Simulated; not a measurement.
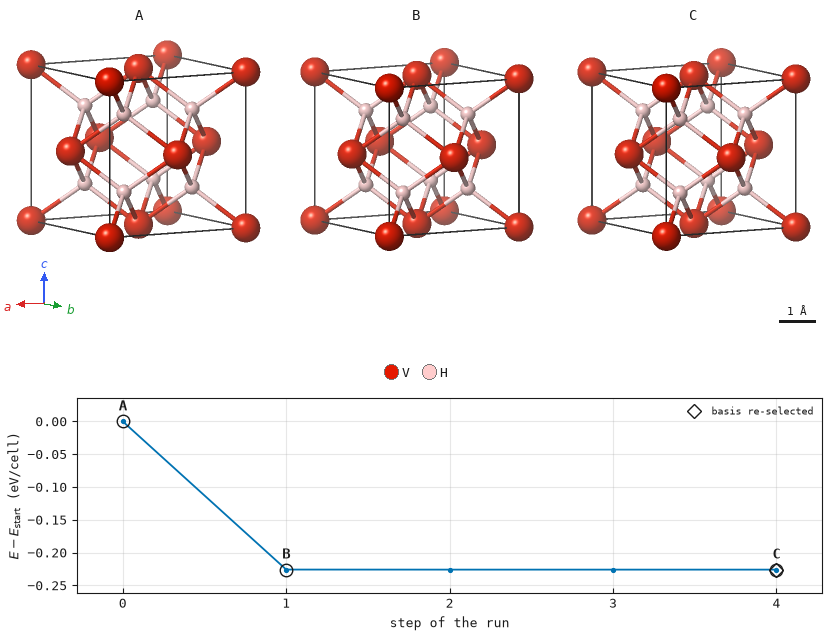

Frames of a relaxation of crystalline VH₂ (set up in Fm-3m), marked on the history of the run. Style: ball-and-stick. Shown: the conventional cell (4 times the calculation's cell), from a free direction. Lengths and directions refer to the drawn axes.

Case: cell and atoms relaxed from 1.08 times the given volume, LAPW in place of PAW files.

These are results of DFT, PBEsol, all-electron LAPW, scalar-relativistic, not measurements. Settings: plane-wave cutoff 309.4 eV; k-point mesh 13 × 13 × 13; occupations fermi dirac; smearing width 0.05 eV; collinear spin; potentials kind: all_electron, lapw: { basis_error: 0.001; cell and atoms relaxed; force threshold 0.005 eV/Å; at most 80 steps.

Question: What happens along the run?

Answer: No atom moves by more than 0.005 Å relative to the cell. Cell: a = b = c 4.382 → 4.164 Å (−5.0 %). Volume −14.2 %. Near-neighbour distances that change, for instance: V–V 3.099 → 2.945 Å, H–V 1.897 → 1.803 Å. The space group stays Fm-3m (No. 225). Over 3 accepted moves (4 points after the start) the energy falls by 0.226 eV per cell of the calculation. All forces vanish by symmetry, so only the cell relaxes. Pressure: −21.37 GPa at the start and 0.00 GPa at the end. At 1 point the geometry stayed and the basis and grid were re-selected for the new cell (energy shift of less than 0.05 meV per cell of the calculation at most each time). The program noted that the starting moments weren't kept. Cost: 62 s on 1 thread of Intel(R) Xeon(R) Platinum 8488C (Sapphire Rapids) (shared host), peak memory 0.44 GiB. Energy changes below include the shifts from bases selected anew. From step 0 to 1: volume −13.9 %, energy −0.226 eV per cell of the calculation. From step 1 to 4: volume −0.3 %, energy −0.1 meV per cell of the calculation.

| step | E − E(0), meV/atom | pressure, GPa | volume, Å³/atom | note |
| --- | --- | --- | --- | --- |
| 0 | 0.00 | -21.37 | 7.012 |  |
| 1 | -75.26 | -0.54 | 6.036 |  |
| 2 | -75.29 | 0.14 | 6.014 |  |
| 3 | -75.29 | 0.00 | 6.018 |  |
| 4 | -75.29 | 0.00 | 6.018 | same geometry, new basis |
